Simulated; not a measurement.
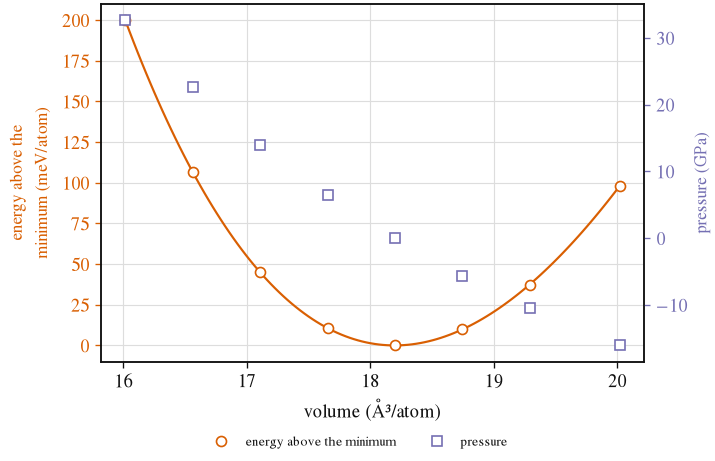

The plot gives the computed energy above the minimum and pressure against volume for Ta, space group Fm-3m (No. 225).

Cell as given: a = 2.953 Å, b = 2.953 Å, c = 2.953 Å, α = 60.00°, β = 60.00°, γ = 60.00°; 1 atom.

Method: third-order Birch-Murnaghan fit to density functional energies at scaled volumes of the given relaxed cell, shape and atoms relaxed at each volume (as far as symmetry leaves them free); energies count from the fitted minimum; plane waves with PAW datasets, Γ-centred k mesh. Level: PBEsol, no spin polarisation.

- wave cutoff: 420 eV
- k mesh: 18×18×18
- occupations: Gaussian
- smearing width: 0.1 eV

Give the fitted equation-of-state parameters.

Answer. A third-order Birch–Murnaghan fit gives V0 = 18.20 Å³/atom, B0 = 200 GPa and B′ = 3.7.

Read off the course of the pressure.

Answer. It falls from 32.61 GPa at volume 16.017 Å³/atom to −16.07 GPa at 20.021 Å³/atom, and changes sign near 18.20 Å³/atom.

Is there a gap?

Answer. No, the levels on the k mesh show a metal at every point.

Wall times, where recorded: PBEsol single point (7 runs), 1.5 to 2.8 s each on one thread of Arm Neoverse V2; PBEsol cell relaxation, 15 s on one thread of Intel Xeon Platinum 8259CL (Skylake/Cascade Lake). This isn't a like-for-like benchmark. The hosts were shared, and the program was a development build.
